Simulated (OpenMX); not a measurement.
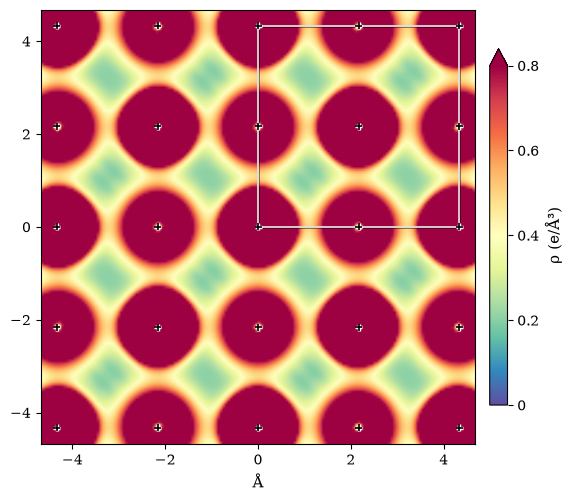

The valence electron density on a plane through atoms (crosses mark nuclei in the plane).

These are results of Kohn-Sham DFT of a periodic cell, PBE, OpenMX 2013 PBE set (OpenMX 3.8.5), not measurements.

Candidates:
A. TiSi, a = 3.85 Å, b = 3.66 Å, c = 4.34 Å, α = 90.00°, β = 90.00°, γ = 90.00°. Space group Amm2; a cell that goes back to a database of computed crystals (as listed there, or changed since), not necessarily the ambient phase; computed pressure about −4 GPa in this cell.
B. Ge, a = 2.94 Å, b = 5.12 Å, c = 4.66 Å, α = 90.00°, β = 90.00°, γ = 90.00°. Space group Cmcm; a cell that goes back to a database of computed crystals (as listed there, or changed since), not necessarily the ambient phase; computed pressure about 9 GPa in this cell.
C. TiC, a = 4.33 Å, b = 4.33 Å, c = 4.33 Å, α = 90.00°, β = 90.00°, γ = 90.00°. Space group Fm-3m; a cell that goes back to a database of computed crystals (as listed there, or changed since), not necessarily the ambient phase.

Which candidate gave the map?

Candidate C: TiC on the (100) plane of the conventional cell, which holds Ti and C. Ti–C (2.17 Å): the density is about 0.49 e/Å³ at the midpoint.

Wall time of the runs with 2 atoms in the input: PBE single point (2 runs), 48 to 63 s each on one thread of Arm Neoverse V2; PBE band structure, 2 min on one thread of AMD EPYC 7R43 (Zen 3). Launch command of the longest: `openmx TiC.dat -nt 1 > TiC.std`. The times give a sense of scale, and aren't a controlled comparison. The hosts were shared, so the times are rough.
